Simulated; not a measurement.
## Run report: Ta, geometry relaxation

System: Ta (1 atom in the cell).
Method: DFT, LDA, PAW with the program's default frozen-core files, scalar-relativistic, no spin polarisation.

The structure derives from an entry of the Crystallography Open Database. Its volume is 0.94 times that of the source entry. It belongs to a series of runs on one base structure; here: cell and atoms relaxed from 0.94 times the given volume. Figures and captions count atoms from 1; the log counts them from 0 in places.

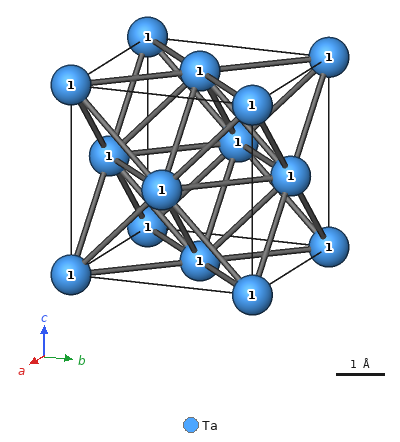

*The structure as given in the input (ball-and-stick view of the cell 4 times as large as that of the calculation, set on its symmetry axes, seen slightly off an axis; atoms are numbered from 1 in the order of the input).*

Near neighbours in the crystal (not all of them lie inside the picture): Ta has 12 Ta at 2.92 Å.

Key numbers:

- outcome: converged
- space group (tolerance 0.01 Å): Fm-3m (225)
- electrons treated: 13
- free energy: −9682.3300 eV
- Fermi energy: 18.957 eV
- pressure: −0.02 GPa
- final volume: 17.75 Å³
- field gradient V_zz (10²¹ V/m²): zero at all sites
- largest force (length of the vector) at the end: under 0.001 eV/Å
- final cell: a = 2.928 Å, b = 2.928 Å, c = 2.928 Å, α = 60.00°, β = 60.00°, γ = 60.00°
- hardware: 1 thread of Arm Neoverse V1, 24 GiB of memory available, shared host
- wall time: 5.3 s
- peak memory: 0.34 GiB

Notes:

Warnings of the run: the field gradients leave out spin–orbit coupling. Spin–orbit coupling is left out, which matters for Ta.

Input file:
```yaml
crystal:
  lattice:
    - [0.0, 2.0669266894, 2.0669266894]
    - [2.0669266894, 0.0, 2.0669266894]
    - [2.0669266894, 2.0669266894, 0.0]
  atoms:
    - { symbol: Ta, position: [0.0, 0.0, 0.0] }
kpoints:
  mp_grid: { grid: [13, 13, 13] }
scf:
  occupations: { method: fermi_dirac, width: 0.05 }
hamiltonian:
  xc: lda
  pseudopotentials: { kind: paw }
output:
  forces: true
  stress: true
  efg: { contact_densities: true }
  write_density: true
  write_potential: true
  elf: true
  volumetric_format: npy
relax:
  f_tol: 0.005
  max_steps: 80
  cell: {}
```

Launched with:
```bash
dft run input.yaml --threads 1 --pin off --max-ram 2048MiB --backend cpu --events-out ev --progress --plain --runs-dir out
```

Output:
```
Ta: output.efg is read without spin–orbit coupling, which moves field gradients at and beside such atoms by some per cent and up to a factor of two; PAW files take it under magnetization.noncollinear and magnetization.spin_orbit
Engine: dft, aarch64-unknown-linux-gnu
Pseudopotentials: kind: paw
Pseudopotential: Ta, paw, valence charge 13, recommended cutoff 420 eV (normal), Ta.paw
Functional definition: SPW92
  exchange = slater_x
  correlation = pw_c
Crystal: 1 atoms, lattice volume = 17.661 Å³
Basis set: ecut = 420 eV, 331 PW (Γ)
Bands: 11, of which v1, the nominal top of the filled ones, is band 7 counted from 1 (6 counted from 0)
Symmetry: 48 space group operations
Space group: Fm-3m (ITA 225), of the structure as read, at distance tolerance 2.6e-5 Å
k-points: 84 of 2197
Non-local potential: Ta, projectors of the file, l = 0: 3, l = 1: 2, l = 2: 2, l = 3: 1
PAW form: soft (Blöchl's): semilocal exchange-correlation on the pseudo side does not see the compensation charge
PAW frozen core: Ta, regenerated for the run's functional, and the local potential with it (the file was generated under x = pbe(κ = 0.804, μ = 0.2195149727645171), c = pbe(β = 0.06672455060314922))
PAW one-centre angular grid: Ta, 590 points (default); XC on 64 Gauss nodes
Initial density: superposition of atomic densities (neutral atoms: chi_scale 0, normalization atom), corrected by the library's trained network
Initial wavefunctions: pseudopotential atomic-orbital guess
Functional: x = slater, c = lda
SCF iter   1: F=—  HF=-9682.330407 eV  |F-HF|=—  |Δ(HF+E_count)|=         —  Δρ=4.48e-3  dr2=2.67e-3  ethr=1.77e-3  ⟨swp⟩=6.1  Hψ=5407  notcnv=0
preconditioner: auto → none  [metal: Δε(μ)=0.026 eV  Ē_g=8.272 eV  σ=0.050 eV  W_gap=0.13  n_scr=0 (ndim 8)  ℏωp=19.8 eV  f_vac=0.000  D(μ)=1.11/eV (n_scr^D=14)]
SCF iter   2: F=—  HF=-9682.329619 eV  |F-HF|=—  |Δ(HF+E_count)|=   7.88e-4  Δρ=1.93e-3  dr2=2.87e-4  ethr=2.06e-5  ⟨swp⟩=1.7  Hψ=1700  notcnv=0
SCF iter   3: F=—  HF=-9682.329635 eV  |F-HF|=—  |Δ(HF+E_count)|=   1.58e-5  Δρ=4.41e-4  dr2=9.78e-6  ethr=2.21e-6  ⟨swp⟩=1.5  Hψ=968  notcnv=0
SCF iter   4: F=—  HF=-9682.329638 eV  |F-HF|=—  |Δ(HF+E_count)|=   3.21e-6  Δρ=2.86e-5  dr2=4.45e-8  ethr=7.52e-8  ⟨swp⟩=1.3  Hψ=961  notcnv=0
iter 5 did not close the SCF: its close was put off for the readings that it lacked (scf_convergence_deferred on its scf_iter line)
SCF iter   5: F=-9682.329638 eV  HF=-9682.329638 eV  |F-HF|=9.73e-10  |Δ(HF+E_count)|=   2.29e-8  Δρ=2.62e-6  dr2=1.14e-9  ethr=3.42e-10  ⟨swp⟩=2.3  Hψ=1215  notcnv=0
SCF iter   6: F=-9682.329638 eV  HF=-9682.329638 eV  |F-HF|=3.64e-12  |Δ(HF+E_count)|=  5.60e-10  Δρ=3.43e-7  dr2=1.03e-11  ethr=8.74e-12  ⟨swp⟩=4.8  Hψ=4406  notcnv=0
SCF 1 converged in 6 iterations: F = -9682.329638 eV  dr2 = 1.03e-11
  greatest PAW one-centre occupation: 1.000 electrons in one spin orbital (limit 2), on the Ta atom at site 0 (counted from 0), in its partial waves of l = 0
relax step   1: F+E_penalty+E_count = -9682.32963778 eV  Δ(F+E_penalty+E_count) = +0.000e0 eV  max|allowed force component| = 0.000e0 eV/Å  Δτ_max = 0.0000 Å  P = +1.100 GPa  Ω = 17.661 Å³  (6 SCF iters, dr2 threshold 1.00e-7 eV, accepted)
Crystal: 1 atoms, lattice volume = 18.033 Å³
Basis set: ecut = 420 eV, 339 PW (Γ)
Initial density: handed on by an earlier stage of this run
Initial wavefunctions: those handed on with the density
iter 1 solved again at ethr=8.57e-7 eV; its pass at ethr=3.10e-3 eV (dr2=1.11e-4 eV) is discarded
SCF iter   1: F=—  HF=-9682.326952 eV  |F-HF|=—  |Δ(HF+E_count)|=         —  Δρ=6.22e-4  dr2=5.18e-5  ethr=8.57e-7  ⟨swp⟩=2.6  Hψ=6675  notcnv=0
preconditioner: auto → none  [metal: Δε(μ)=0.074 eV  Ē_g=8.114 eV  σ=0.050 eV  W_gap=0.35  n_scr=0 (ndim 8)  ℏωp=19.6 eV  f_vac=0.000  D(μ)=1.09/eV (n_scr^D=14)]
SCF iter   2: F=—  HF=-9682.326958 eV  |F-HF|=—  |Δ(HF+E_count)|=   5.29e-6  Δρ=2.31e-4  dr2=4.03e-6  ethr=3.99e-7  ⟨swp⟩=2.6  Hψ=1301  notcnv=0
SCF iter   3: F=—  HF=-9682.326966 eV  |F-HF|=—  |Δ(HF+E_count)|=   8.12e-6  Δρ=4.94e-5  dr2=1.30e-7  ethr=3.10e-8  ⟨swp⟩=2.0  Hψ=1091  notcnv=0
SCF iter   4: F=-9682.326966 eV  HF=-9682.326966 eV  |F-HF|=2.36e-11  |Δ(HF+E_count)|=   5.81e-7  Δρ=1.47e-6  dr2=2.89e-10  ethr=7.69e-10  ⟨swp⟩=7.8  Hψ=4333  notcnv=0
SCF 2 converged in 4 iterations: F = -9682.326966 eV  dr2 = 2.89e-10
relax step   2: F+E_penalty+E_count = -9682.32696635 eV  Δ(F+E_penalty+E_count) = +2.671e-3 eV  max|allowed force component| = 0.000e0 eV/Å  Δτ_max = 0.0000 Å  P = -3.240 GPa  Ω = 18.033 Å³  energy of the carried Pulay correction = -1.022e-4 eV  (4 SCF iters, dr2 threshold 1.00e-7 eV, rejected (line search))
Crystal: 1 atoms, lattice volume = 17.753 Å³
iter 1 solved again at ethr=4.55e-7 eV; its pass at ethr=3.10e-3 eV (dr2=5.91e-5 eV) is discarded
SCF iter   1: F=—  HF=-9682.329914 eV  |F-HF|=—  |Δ(HF+E_count)|=         —  Δρ=4.66e-4  dr2=2.82e-5  ethr=4.55e-7  ⟨swp⟩=2.4  Hψ=6647  notcnv=0
preconditioner: auto → none  [metal: Δε(μ)=0.039 eV  Ē_g=8.238 eV  σ=0.050 eV  W_gap=0.19  n_scr=0 (ndim 8)  ℏωp=19.7 eV  f_vac=0.000  D(μ)=1.11/eV (n_scr^D=14)]
SCF iter   2: F=—  HF=-9682.329919 eV  |F-HF|=—  |Δ(HF+E_count)|=   4.37e-6  Δρ=1.74e-4  dr2=2.26e-6  ethr=2.17e-7  ⟨swp⟩=2.7  Hψ=1303  notcnv=0
SCF iter   3: F=—  HF=-9682.329922 eV  |F-HF|=—  |Δ(HF+E_count)|=   3.04e-6  Δρ=3.60e-5  dr2=6.70e-8  ethr=1.74e-8  ⟨swp⟩=2.0  Hψ=1092  notcnv=0
SCF iter   4: F=—  HF=-9682.329923 eV  |F-HF|=—  |Δ(HF+E_count)|=   8.86e-7  Δρ=1.05e-6  dr2=1.28e-10  ethr=5.16e-10  ⟨swp⟩=2.6  Hψ=1424  notcnv=0
SCF iter   5: F=-9682.329923 eV  HF=-9682.329923 eV  |F-HF|=5.46e-12  |Δ(HF+E_count)|=  3.64e-11  Δρ=1.06e-7  dr2=5.91e-13  ethr=1.00e-12  ⟨swp⟩=5.8  Hψ=3294  notcnv=0
SCF 3 converged in 5 iterations: F = -9682.329923 eV  dr2 = 5.91e-13
relax step   3: F+E_penalty+E_count = -9682.32992269 eV  Δ(F+E_penalty+E_count) = -2.849e-4 eV  max|allowed force component| = 0.000e0 eV/Å  Δτ_max = 0.0000 Å  P = -0.023 GPa  Ω = 17.753 Å³  energy of the carried Pulay correction = -2.571e-5 eV  (5 SCF iters, accepted)
Initial wavefunctions: pseudopotential atomic-orbital guess (no wavefunctions were taken with the density)
iter 1 solved again at ethr=6.41e-8 eV; its pass at ethr=3.10e-3 eV (dr2=8.33e-6 eV) is discarded
SCF iter   1: F=—  HF=-9682.329955 eV  |F-HF|=—  |Δ(HF+E_count)|=         —  Δρ=7.88e-6  dr2=1.09e-9  ethr=6.41e-8  ⟨swp⟩=3.1  Hψ=7849  notcnv=0
eigensolver tolerance schedule: the retry pair's looser diagonalisation over-reported the residual by 7664.20 of it (diagonalisation noise at 0.19 of the residual, at the tolerance the schedule requests for it); recorded, not acted on — ethr = c·dr2/N_el stays at c = 1.0e-1
preconditioner: auto → none  [metal: Δε(μ)=0.039 eV  Ē_g=8.240 eV  σ=0.050 eV  W_gap=0.19  n_scr=0 (ndim 8)  ℏωp=19.7 eV  f_vac=0.000  D(μ)=1.11/eV (n_scr^D=14)]
SCF iter   2: F=—  HF=-9682.329954 eV  |F-HF|=—  |Δ(HF+E_count)|=   5.23e-7  Δρ=3.85e-6  dr2=2.54e-10  ethr=8.36e-12  ⟨swp⟩=2.7  Hψ=1561  notcnv=0
SCF iter   3: F=—  HF=-9682.329954 eV  |F-HF|=—  |Δ(HF+E_count)|=  1.67e-10  Δρ=4.48e-7  dr2=1.93e-11  ethr=1.95e-12  ⟨swp⟩=2.1  Hψ=1466  notcnv=0
SCF iter   4: F=-9682.329954 eV  HF=-9682.329954 eV  |F-HF|=1.09e-11  |Δ(HF+E_count)|=  3.64e-12  Δρ=9.31e-8  dr2=9.86e-13  ethr=1.00e-12  ⟨swp⟩=5.7  Hψ=3737  notcnv=0
SCF 4 converged in 4 iterations: F = -9682.329954 eV  dr2 = 9.86e-13
relax step   4: F+E_penalty+E_count = -9682.32995430 eV  Δ(F+E_penalty+E_count) = -3.161e-5 eV  max|allowed force component| = 0.000e0 eV/Å  Δτ_max = 0.0000 Å  P = -0.021 GPa  Ω = 17.753 Å³  stress off target by 2.13e-2 GPa  SCF on the basis re-selected at this cell (its energy is not comparable with the rows above)  (4 SCF iters)
```

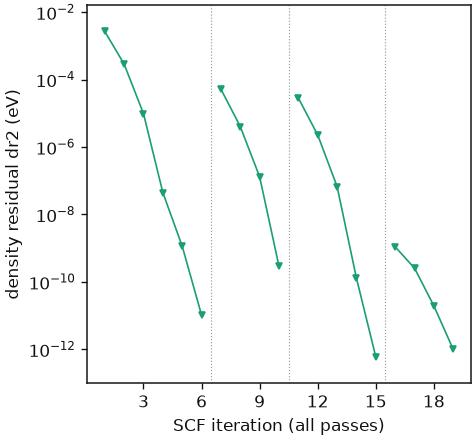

*Convergence of the self-consistent field: density residual dr2 against the SCF iteration. The dotted lines part the SCF passes of the relaxation: geometry steps, rejected trials and re-solves on a re-selected basis.*

The passes take 6, 4, 5 and 4 iterations.

```
basis re-selected at this cell: Δ(F+E_penalty+E_count) = -3.161e-5 eV, ΔP = +0.002 GPa vs the last step (what re-selecting the basis moved, of the pressure what is left beyond the Pulay correction that the steps carried, after the strain that the cell walked since its last selection, with what the two solves' SCF thresholds leave and, on support functions, any second-order correction that the steps lacked; it is no measure of the basis error at this ecutwfc). This SCF's stress stands 2.13e-2 GPa from its target on what of the cell is left free (relax.cell.stress_tol is 5.00e-2 GPa) and its largest allowed force component is 0.00e0 eV/Å (relax.f_tol is 5.00e-3 eV/Å): within both
SCF converged after 4 iterations
Free energy (F): -9682.329954 eV
Harris-Foulkes:  -9682.329954 eV  (|F-HF|=1.09e-11)
Internal energy: -9682.320744 eV  (E = F + TS)
E sigma→0 (E₀):  -9682.325349 eV
Entropy (-TS):   -0.009211 eV (-9.211 meV/atom)
Fermi energy:    18.956985 eV
--- Per-component energies (eV) ---
  E_band       = -103.364733
  E_kinetic    = 367.040004
  E_local      = -545.501863  (includes V_loc(G=0)·N_el)
  E_nonlocal   = 20.565016
  E_hartree    = 188.419130
  E_xc         = -217.043253
  E_vxc        = -204.334232  (∫ρ·V_xc dr)
  E_paw        = -8148.894853  (= ΣΔE_a)
  E_vpaw       = -117.972042  (= ΣTr[D̂ρ^β])
  E_aug_tail   = 0.000148  (compensation charges beyond the density's cutoff)
  E_ewald      = -1347.163977
  E_core_change = 0.258903  (= ΣΔE_core)
  E_smearing   = -0.009211  (= −TS)
  E_closure    = 0.000000  (closes the sum)
  Σ components = -9682.329954   (vs F -9682.329954, Δ=0.00e0)
--- Forces (eV/Å), atoms counted from 1 ---
  atom   1  Ta    -0.00000000     0.00000000     0.00000000
  max |Σ_I F_I| component: 2.30e-31 eV/Å
--- Stress (GPa, compression-positive) ---
       -0.021254      -0.000000      -0.000000
       -0.000000      -0.021254      -0.000000
       -0.000000      -0.000000      -0.021254
  P = ⅓ Tr σ = -0.0213 GPa (-0.213 kbar)
--- PAW observables at the nuclei: V_zz in 10²¹ V/m², potentials from the cell's mean, atoms counted from 1 ---
  atom   1  Ta V_zz =    +0.000000   η = 0.0000   by run symmetry: forbidden
            electrostatic potential = -14502.285517 V   contact ρ = 8123792.434986 e/Å³
--- Band table (eV; the first three rows and the last of 84) ---
  k-point 0: bands = ["-48.4388", "-14.3649", "-14.3649", "-14.3649", "10.6746", "19.3617", "19.3617", "19.3617", "22.5557", "22.5557", "31.3848"]
  k-point 1: bands = ["-48.4323", "-14.4413", "-14.3744", "-14.3744", "10.9276", "19.1499", "19.4811", "19.4811", "22.4375", "22.4375", "31.8995"]
  k-point 2: bands = ["-48.4142", "-14.6489", "-14.4007", "-14.4007", "11.6323", "18.6739", "19.7385", "19.7385", "22.2573", "22.2573", "32.8623"]
  k-point 83: bands = ["-48.2874", "-15.2262", "-15.1228", "-14.8104", "16.0395", "17.4575", "17.9977", "21.1856", "25.6230", "28.5469", "30.4216"]
--- Relaxed structure (3 steps of the walk, 2 accepted, 1 SCFs on fresh bases) ---
  F+E_penalty+E_count = -9682.32995430 eV   max|allowed force component| = 0.000e0 eV/Å   (the final SCF, on the basis selected at the relaxed cell)
  cell:  # Å, volume = 17.7535 Å³
    - [6.369215041119491e-36, 2.0705433487710367, 2.0705433487710367]
    - [2.0705433487710367, -1.9107645123358462e-35, 2.0705433487710367]
    - [2.0705433487710367, 2.0705433487710367, 4.4584505287836414e-35]
  atoms:
    - { symbol: Ta, position: [0.0, 0.0, 0.0] }
```

File rho_z.tsv:
```
# z_ang	rho[e/angstrom^3]
# format = dft-planar-average/11
# lattice	0.000000000	2.070543349	2.070543349
# lattice	2.070543349	-0.000000000	2.070543349
# lattice	2.070543349	2.070543349	0.000000000
# sites	1
# site	73	0.000000000	0.000000000	0.000000000
0.000000	1.283988e0
0.146410	1.263477e0
0.292819	1.193827e0
0.439229	1.063347e0
0.585638	8.807311e-1
0.732048	6.805065e-1
0.878457	5.038678e-1
1.024867	3.781158e-1
1.171276	3.071172e-1
1.317686	2.758126e-1
1.464095	2.674424e-1
1.610505	2.758126e-1
1.756914	3.071172e-1
1.903324	3.781158e-1
2.049733	5.038678e-1
2.196143	6.805065e-1
2.342552	8.807311e-1
2.488962	1.063347e0
2.635371	1.193827e0
2.781781	1.263477e0
```

File v_z.tsv:
```
# z_ang	v_es[eV]	v_tot[eV]
# format = dft-planar-average/11
# xc	lda
# density_cutoff_ev	1680
# datasets	Ta=:simpson_from_first_knot:soft:shift=-2157381
# lattice	0.000000000	2.070543349	2.070543349
# lattice	2.070543349	-0.000000000	2.070543349
# lattice	2.070543349	2.070543349	0.000000000
# sites	1
# site	73	0.000000000	0.000000000	0.000000000
0.000000	-1.668611e0	-1.744138e1
0.146410	-1.079599e0	-1.673054e1
0.292819	5.954848e-1	-1.468744e1
0.439229	3.097199e0	-1.158204e1
0.585638	6.059289e0	-7.832609e0
0.732048	9.103336e0	-3.915115e0
0.878457	1.193683e1	-2.417238e-1
1.024867	1.437739e1	2.900577e0
1.171276	1.628258e1	5.308885e0
1.317686	1.747964e1	6.797598e0
1.464095	1.787294e1	7.284877e0
1.610505	1.747964e1	6.797598e0
1.756914	1.628258e1	5.308885e0
1.903324	1.437739e1	2.900577e0
2.049733	1.193683e1	-2.417238e-1
2.196143	9.103336e0	-3.915115e0
2.342552	6.059289e0	-7.832609e0
2.488962	3.097199e0	-1.158204e1
2.635371	5.954848e-1	-1.468744e1
2.781781	-1.079599e0	-1.673054e1
```

Trajectory as extended XYZ (Å, eV, eV/Å), 4 frames, from step=1 to step=4:
```
1
Lattice="0.0000 2.0669 2.0669 2.0669 0.0000 2.0669 2.0669 2.0669 0.0000" Properties=species:S:1:pos:R:3:forces:R:3 step=1 energy=-9682.32964 pressure_GPa=1.10
Ta    0.0000    0.0000    0.0000    0.0000   0.0000   0.0000
1
Lattice="0.0000 2.0813 2.0813 2.0813 0.0000 2.0813 2.0813 2.0813 0.0000" Properties=species:S:1:pos:R:3:forces:R:3 step=2 energy=-9682.32697 pressure_GPa=-3.24 accepted=F
Ta    0.0000    0.0000    0.0000    0.0000   0.0000   0.0000
1
Lattice="0.0000 2.0705 2.0705 2.0705 0.0000 2.0705 2.0705 2.0705 0.0000" Properties=species:S:1:pos:R:3:forces:R:3 step=3 energy=-9682.32992 pressure_GPa=-0.02
Ta    0.0000    0.0000    0.0000    0.0000   0.0000   0.0000
1
Lattice="0.0000 2.0705 2.0705 2.0705 0.0000 2.0705 2.0705 2.0705 0.0000" Properties=species:S:1:pos:R:3:forces:R:3 step=4 energy=-9682.32995 pressure_GPa=-0.02
Ta    0.0000    0.0000    0.0000    0.0000   0.0000   0.0000
```

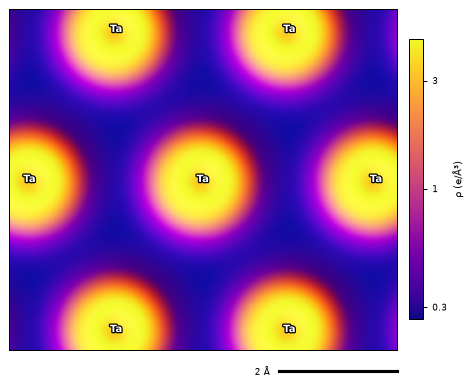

*Valence pseudo-density on the (111) plane of the conventional cell.*

The section cuts through Ta sites. Ta–Ta (2.93 Å): ρ at the midpoint is about 0.29 e/Å³. Away from the nuclei the density in this plane falls to 0.26 e/Å³ at its lowest. The fields are those of the smooth PAW valence density.

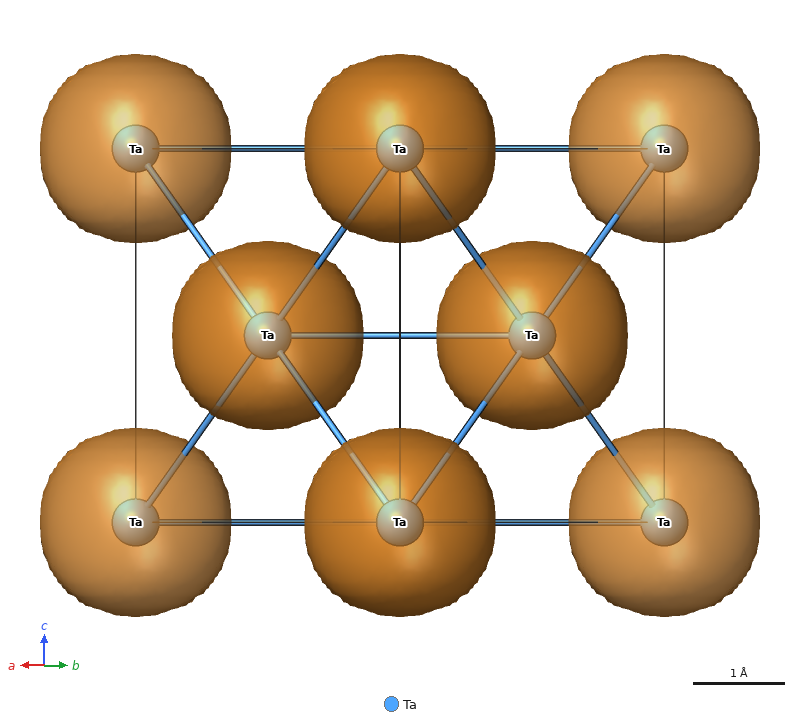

*Isosurface of the valence pseudo-density at 0.5 e/Å³ (orange), seen along [110]. Sticks mark near contacts. The outline is the cell set on symmetry axes.*

At this value the density breaks into separate islands; it holds about 70 % of the electrons treated as valence (semicore included). It is pinched off along the Ta–Ta (2.93 Å) contacts. On the grid the lowest density along these lines, outside the cores, is 0.29 e/Å³ (Ta–Ta, 2.93 Å).

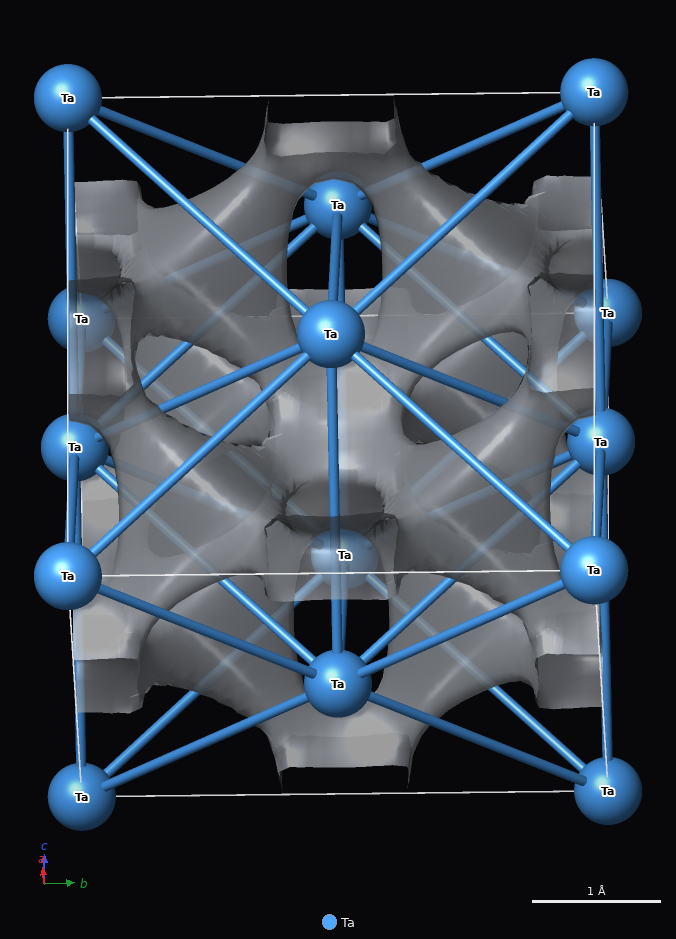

*Isosurface of the ELF at 0.4 (grey), seen at an oblique angle. Core shells and regions of very low density are left out. Sticks mark near contacts. The outline is the cell set on symmetry axes.*

Along the contacts the grid gives the following. Ta–Ta (2.93 Å): the ELF is about 0.30 at the midpoint (no shared electron pair).
